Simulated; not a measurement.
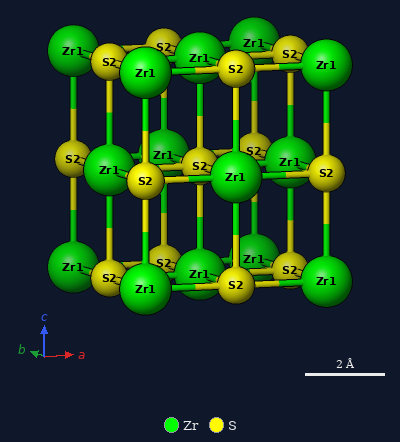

The input geometry (ball-and-stick view of the cell 4 times as large as that of the calculation, set on its symmetry axes, seen slightly off an axis; atoms are numbered from 1 in the order of the input). An atom can appear more than once, as a periodic image. Near neighbours in the periodic cell (some may lie outside the picture): Zr has 6 S at 2.47 to 2.78 Å; S has 6 Zr at 2.47 to 2.78 Å.

## Single-point calculation of ZrS

The run: single-point calculation of ZrS (Fmmm, 2 atoms in the cell). Method and program: DFT r2SCAN, scalar-relativistic, plane waves, PAW, no spin polarisation.

The structure derives from an entry of the Crystallography Open Database. It belongs to a series of runs on one base structure; here: strain -0.0600 x Voigt [1, -1, 0, 0, 0, 0], atoms carried along. Figures and captions count atoms from 1; the log counts them from 0 in places.

Log:
```
Engine: dft, x86_64-unknown-linux-gnu
Pseudopotentials: kind: paw
Pseudopotential: Zr, paw, valence charge 12, recommended cutoff 500 eV (meta_gga), Zr.paw
Pseudopotential: S, paw, valence charge 6, recommended cutoff 500 eV (meta_gga), S.paw
Functional definition: r2SCAN
  parameter k0 = 0.174
  parameter k1 = 0.065
  parameter a1 = 4.9479
  exchange = r2scan_x(k0 = k0, k1 = k1, a1 = a1)
  correlation = r2scan_c
Crystal: 2 atoms, lattice volume = 36.046 Å³
Basis set: ecut = 500 eV, 919 PW (Γ), exchange–correlation on 120×108×120 points (64 copies of the dense FFT grid, shifted against one another)
Bands: 13, of which v1, the nominal top of the filled ones, is band 9 counted from 1 (8 counted from 0)
Symmetry: 8 space group operations
Space group: Fmmm (ITA 69), of the structure as read, at distance tolerance 3.3e-5 Å
k-points: 621 of 4096
Non-local potential: Zr, projectors of the file, l = 0: 3, l = 1: 2, l = 2: 2, l = 3: 2
Non-local potential: S, projectors of the file, l = 0: 2, l = 1: 2, l = 2: 2
PAW form: soft (Blöchl's): semilocal exchange-correlation on the pseudo side does not see the compensation charge
PAW frozen core: Zr, regenerated for the run's functional (the file was generated under x = pbe(κ = 0.804, μ = 0.2195149727645171), c = pbe(β = 0.06672455060314922))
PAW frozen core: S, regenerated for the run's functional (the file was generated under x = pbe(κ = 0.804, μ = 0.2195149727645171), c = pbe(β = 0.06672455060314922))
PAW one-centre angular grid: Zr, 590 points (default); XC on 160 Gauss nodes
PAW one-centre angular grid: S, 302 points (default); XC on 160 Gauss nodes
Initial density: superposition of atomic densities (neutral atoms: chi_scale 0, normalization atom), corrected by the library's trained network
Initial wavefunctions: pseudopotential atomic-orbital guess
Functional: x = r2scan, c = r2scan; τ floored in thin density (d = 2e-4 eV/Å³)
SCF iter   1: F=—  HF=-5103.696083 eV  |F-HF|=—  |Δ(HF+E_count)|=         —  Δρ=7.54e-3  dr2=2.20e-2  dr2_τ=1.91e-2  ethr=1.77e-3  ⟨swp⟩=5.1  Hψ=107036  notcnv=0
automatic band count: the SCF goes on with 17 bands, as 13 were too few: the levels above may hold too much charge
preconditioner: auto → Kerker (q_TF=auto, 2.430 Å⁻¹)  [metal: Δε(μ)=0.006 eV  Ē_g=12.259 eV  σ=0.150 eV  W_gap=0.02  n_scr=12 (ndim 8)  ℏωp=19.6 eV  f_vac=0.000  D(μ)=1.20/eV (n_scr^D=12)]
SCF iter   2: F=—  HF=-5103.761358 eV  |F-HF|=—  |Δ(HF+E_count)|=   6.53e-2  Δρ=4.99e-3  dr2=9.64e-3  dr2_τ=1.89e-4  ethr=1.22e-4  ⟨swp⟩=2.0  Hψ=21777  notcnv=0  defer=1527
SCF iter   3: F=—  HF=-5103.760830 eV  |F-HF|=—  |Δ(HF+E_count)|=   5.28e-4  Δρ=1.30e-3  dr2=7.73e-4  dr2_τ=1.28e-4  ethr=5.36e-5  ⟨swp⟩=2.7  Hψ=14875  notcnv=0  defer=1527
SCF iter   4: F=—  HF=-5103.760761 eV  |F-HF|=—  |Δ(HF+E_count)|=   6.88e-5  Δρ=3.66e-4  dr2=3.18e-5  dr2_τ=2.57e-6  ethr=4.30e-6  ⟨swp⟩=2.2  Hψ=12386  notcnv=0  defer=1527
SCF iter   5: F=—  HF=-5103.760788 eV  |F-HF|=—  |Δ(HF+E_count)|=   2.63e-5  Δρ=1.27e-4  dr2=6.64e-6  dr2_τ=2.09e-7  ethr=1.76e-7  ⟨swp⟩=2.2  Hψ=12394  notcnv=0  defer=1527
SCF iter   6: F=—  HF=-5103.760792 eV  |F-HF|=—  |Δ(HF+E_count)|=   3.99e-6  Δρ=3.35e-5  dr2=6.00e-7  dr2_τ=8.79e-9  ethr=3.69e-8  ⟨swp⟩=2.0  Hψ=11584  notcnv=0  defer=1527
SCF iter   7: F=-5103.760792 eV  HF=-5103.760792 eV  |F-HF|=3.98e-9  |Δ(HF+E_count)|=   3.26e-7  Δρ=6.02e-6  dr2=1.35e-8  dr2_τ=1.89e-10  ethr=5.56e-10  ⟨swp⟩=13.1  Hψ=71444  notcnv=0
SCF 1 converged in 7 iterations: F = -5103.760792 eV  dr2 = 1.35e-8
  greatest PAW one-centre occupation: 0.989 electrons in one spin orbital (limit 2), on the Zr atom at site 0 (counted from 0), in its partial waves of l = 0
```

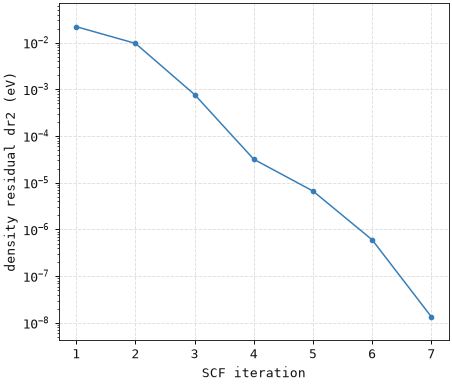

Convergence of the self-consistent field: density residual dr2 against the SCF iteration. The residual falls at every step.

```
SCF converged after 7 iterations
Free energy (F): -5103.760792 eV
Harris-Foulkes:  -5103.760792 eV  (|F-HF|=3.98e-9)
Internal energy: -5103.746849 eV  (E = F + TS)
E sigma→0 (E₀):  -5103.753821 eV
Entropy (-TS):   -0.013943 eV (-6.971 meV/atom)
Fermi energy:    14.825604 eV
--- Per-component energies (eV) ---
  E_band       = -83.481547
  E_kinetic    = 445.063129
  E_local      = -704.139585  (includes V_loc(G=0)·N_el)
  E_nonlocal   = 107.443377
  E_hartree    = 223.101701
  E_xc         = -249.840606
  E_vxc        = -308.621837  (∫ρ·V_xc dr)
  E_paw        = -3580.666603  (= ΣΔE_a)
  E_vpaw       = -86.163493  (= ΣTr[D̂ρ^β])
  E_aug_tail   = 0.000010  (compensation charges beyond the density's cutoff)
  E_vtau       = 16.734060  (kinetic-family band-sum trace: ∫τ·v_τ [+ j·A + Jᵃ·Aᵃ] dr)
  E_ewald      = -1344.433764
  E_core_change = -0.274508  (= ΣΔE_core)
  E_smearing   = -0.013943  (= −TS)
  E_closure    = 0.000000  (closes the sum)
  Σ components = -5103.760792   (vs F -5103.760792, Δ=0.00e0)
--- Forces (eV/Å), atoms counted from 1 ---
  atom   1  Zr     0.00000000     0.00000000     0.00000000
  atom   2  S      0.00000000     0.00000000    -0.00000000
  max |Σ_I F_I| component: 9.47e-30 eV/Å
--- Stress (GPa, compression-positive) ---
       20.994226       0.000000      -0.000000
        0.000000     -11.851519      -0.000000
       -0.000000      -0.000000      -2.038811
  P = ⅓ Tr σ = 2.3680 GPa (23.680 kbar)
--- Band table (eV; the first three rows and the last of 621) ---
  k-point 0: bands = ["-36.9689", "-14.3022", "-14.2461", "-14.2355", "-1.9813", "10.7591", "10.8600", "11.1027", "12.8165", "13.4548", "13.7105", "14.1098", "14.1780", "17.7697", "22.6396", "26.4477", "27.4605"]
  k-point 1: bands = ["-36.9678", "-14.3103", "-14.2520", "-14.2392", "-1.9273", "10.5172", "10.6234", "10.8482", "12.9830", "13.5605", "13.9495", "14.1793", "14.4703", "17.9987", "22.7992", "26.2455", "27.1917"]
  k-point 2: bands = ["-36.9646", "-14.3421", "-14.2629", "-14.2465", "-1.7708", "9.8670", "10.1654", "10.3188", "13.3380", "13.7934", "14.2463", "14.6767", "15.2111", "18.6090", "23.1700", "25.7392", "26.5443"]
  k-point 620: bands = ["-36.9294", "-14.5447", "-14.4626", "-14.3005", "-1.1369", "8.0810", "9.9609", "10.0444", "11.3603", "15.1994", "16.7665", "17.5947", "17.9867", "18.7393", "23.6074", "26.2867", "26.5356"]
```

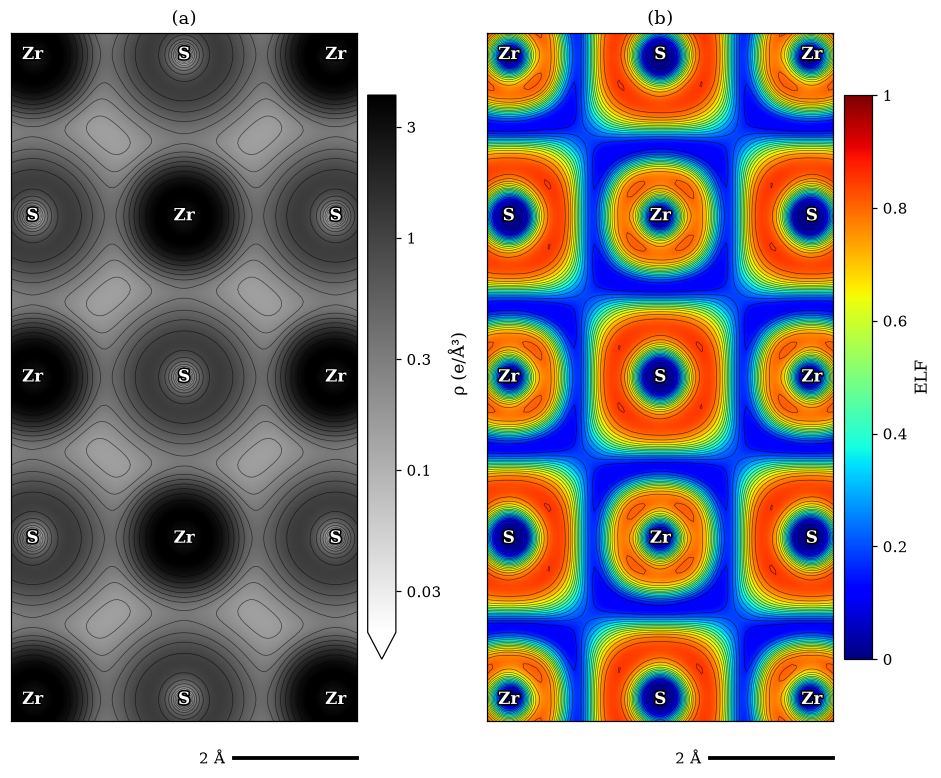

(a) valence electron density; (b) ELF on the (001) plane of the conventional cell. Atoms in the plane: Zr and S. Zr–S (2.47 Å): ρ at the midpoint is about 0.46 e/Å³; the ELF is about 0.25 at the midpoint; no shared pair; the contact is polar. Zr–S (2.62 Å): the density is about 0.33 e/Å³ at the midpoint; the ELF is about 0.25 at the midpoint (a polar contact without a shared pair, in a metal). Away from the nuclei the density in this plane falls to 0.15 e/Å³ at its lowest. The strong features right at Zr lie inside the PAW spheres (semicore, d or f shells) and say nothing about bonding. The plotted fields are those of the smooth pseudo-waves, so they aren't physical inside the PAW spheres.

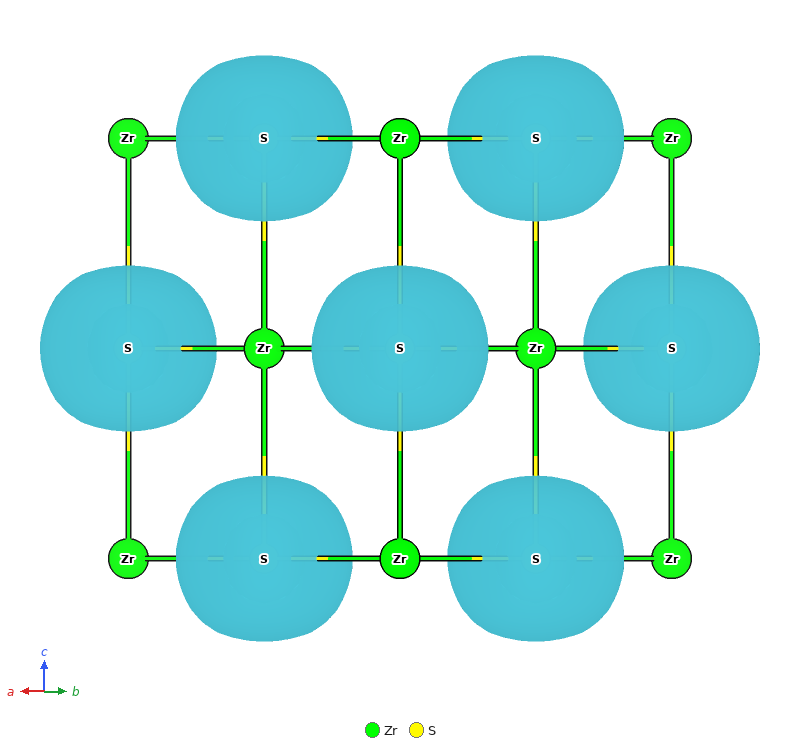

Isosurface of the electron localisation function at 0.7 (cyan), seen along [110]. Core shells and regions of very low density are left out. Sticks mark near contacts. The outline is the cell set on symmetry axes. Profiles from the grid: Zr–S (2.47 Å): the ELF is about 0.25 at the midpoint (a polar contact without a shared pair, in a metal). Zr–S (2.62 Å): the ELF is about 0.25 at the midpoint (a polar contact without a shared pair, in a metal).

This output came from the following input.

Input file:
```yaml
crystal:
  lattice:
    - [0.0, 2.7825, 2.625]
    - [2.4675, 0.0, 2.625]
    - [2.4675, 2.7825, 0.0]
  atoms:
    - { symbol: Zr, position: [0.0, 0.0, 0.0] }
    - { symbol: S, position: [0.5, 0.5, 0.5] }
basis:
  ecutwfc: 500
kpoints:
  mp_grid: { grid: [16, 16, 16] }
hamiltonian:
  xc: r2scan
scf:
  occupations: { method: gaussian, width: 0.15 }
output:
  forces: true
  stress: true
  eigenvalues: true
  write_density: true
  write_potential: true
  elf: true
  volumetric_format: npy
```

Command:
```bash
dft run input.yaml --threads 1 --pin off --max-ram 2560MiB --backend cpu --events-out ev --progress --plain --runs-dir out
```

Results in brief:

| quantity | value |
| --- | --- |
| outcome | converged |
| space group (tolerance 0.01 Å) | Fmmm (69) |
| electrons treated | 18 |
| free energy | −5103.7608 eV |
| Fermi energy | 14.826 eV |
| gap on the k-point mesh | none (metallic) |
| pressure | 2.37 GPa |
| largest force (length of the vector) | under 0.001 eV/Å |
| hardware | 1 thread of Intel Xeon @ 2.50GHz (Skylake/Cascade Lake), 189 GiB of memory available, shared host |
| wall time | 1.8 min |
| peak memory | 0.81 GiB |
